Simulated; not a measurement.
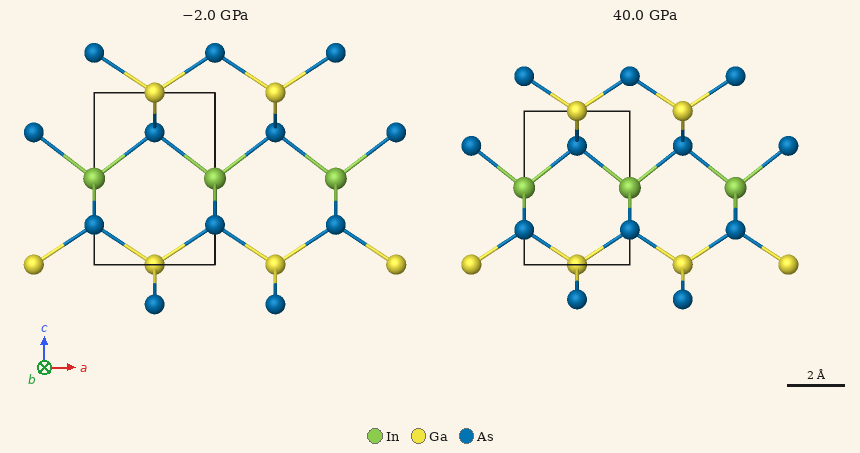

A crystal of InGaAs2 (set up in P-4m2), relaxed (cell and atoms) at several target pressures. The picture shows the first and the last member. The picture is a ball-and-stick view of the cell of the calculation, repeated 2 × 1 × 1 with one cell outlined, seen along the b axis.

Computed with an electronic-structure code: DFT PBE, scalar-relativistic, plane waves, PAW. Settings: plane-wave cutoff 420 eV; k-point mesh 10 × 10 × 8 at −2.0 to 10.0, 12 × 12 × 8 at 20.0 and 40.0 GPa; occupations gaussian; smearing width 0.1 eV; no spin polarisation; cell and atoms relaxed; force threshold 0.008 eV/Å.

```json
{"pressure (GPa)": "−2.0", "volume (Å³/atom)": "27.689", "a (Å)": "4.269", "c (Å)": "6.078"}
{"pressure (GPa)": "0.0", "volume (Å³/atom)": "26.573", "a (Å)": "4.209", "c (Å)": "6.000"}
{"pressure (GPa)": "2.0", "volume (Å³/atom)": "?", "a (Å)": "?", "c (Å)": "?"}
{"pressure (GPa)": "5.0", "volume (Å³/atom)": "24.584", "a (Å)": "4.099", "c (Å)": "5.851"}
{"pressure (GPa)": "10.0", "volume (Å³/atom)": "23.198", "a (Å)": "4.019", "c (Å)": "5.745"}
{"pressure (GPa)": "20.0", "volume (Å³/atom)": "21.279", "a (Å)": "3.900", "c (Å)": "5.595"}
{"pressure (GPa)": "40.0", "volume (Å³/atom)": "18.915", "a (Å)": "3.734", "c (Å)": "5.425"}
```

One row is withheld. What does the calculation give there?

Murnaghan's form V = V₀(1 + B′P/B₀)^(−1/B′), with V₀ = 26.573 Å³ from the row at zero pressure, fits the other rows with B₀ = 54.8 GPa and B′ = 4.08 (largest miss 0.045 Å³). At 2.0 GPa it gives 26.573 × (1 + 4.08 × 2.0/54.8)^(−1/4.08) = 25.684 Å³ per atom. The calculation gives 25.674 Å³/atom (a = 4.160 Å, c = 5.933 Å). The estimate is 0.010 Å³/atom too high. From the first member to the last: As–Ga 2.556 → 2.236 Å, As–In 2.688 → 2.385 Å.

The whole series:

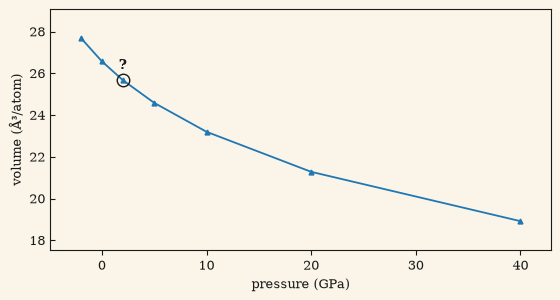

Timing: 7 of the runs behind this (inputs of 4 atoms) took 80 s to 4.3 min of wall time each (median 3.3 min), on one thread of Arm Neoverse V1 or Intel Xeon 6975P-C (Granite Rapids). Among them: PBE cell relaxation, 80 s. Launch command: `dft run input.yaml --threads 1 --pin off --max-ram 2560MiB --backend cpu --events-out ev --progress --plain --runs-dir out`. The hosts were shared, so the times are rough. The program was a development build.
